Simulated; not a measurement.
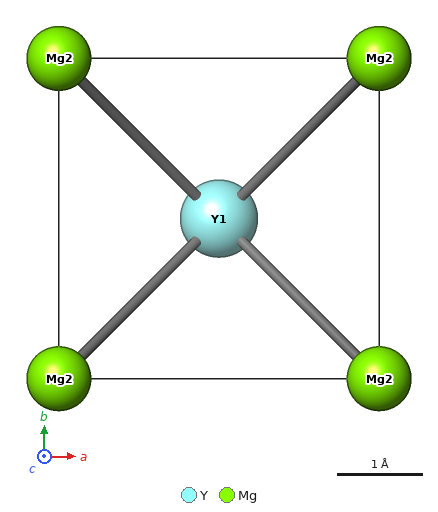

Starting structure of solid YMg (set up in Pm-3m). The picture is a ball-and-stick view of the cell of the calculation, seen along the c axis.

Theory: DFT PBEsol, scalar-relativistic, plane waves, PAW.

Input file:
```yaml
crystal:
  lattice:
    - [3.789, 0.0, 0.0]
    - [0.0, 3.789, 0.0]
    - [0.0, 0.0, 3.789]
  atoms:
    - { symbol: "Y", position: [0.5, 0.5, 0.5] }
    - { symbol: Mg, position: [0.0, 0.0, 0.0] }
basis:
  ecutwfc: 420
kpoints:
  mp_grid: { grid: [12, 12, 12] }
hamiltonian:
  xc: pbesol
scf:
  occupations: { method: gaussian, width: 0.1 }
output:
  forces: true
  stress: true
  eigenvalues: true
relax:
  adjacent_minimum: "off"
  f_tol: 0.005
  max_steps: 80
  cell: { stress_tol: 0.05 }
```

Run as
```bash
dft run input.yaml --threads 4 --pin off --max-ram 11264MiB --backend cpu --events-out ev --progress --plain --runs-dir out
```

> Predict the outcome.

The atoms keep their places relative to the cell (all moves are under 0.005 Å). Cell: a = b = c 3.789 → 3.760 Å (−0.8 %). Volume −2.3 %. Among the contacts that change: Y1–Mg2 3.281 → 3.256 Å. The space group stays Pm-3m (No. 221). Over 1 accepted move (2 points after the start) the energy falls by 4.0 meV per cell of the calculation. All forces vanish by symmetry, so only the cell relaxes. The pressure goes from −0.99 to −0.02 GPa. The SCF was repeated once at an unchanged geometry on a basis and grid sized afresh for the cell, which shifted the energy by less than 0.05 meV per cell of the calculation at most.

The PBEsol cell relaxation behind this (2 atoms in its input) took 3.1 s on 4 threads of Intel Xeon Platinum 8259CL (Skylake/Cascade Lake), with a peak memory of 0.46 GiB. The host was shared with other jobs. The program was a development build.
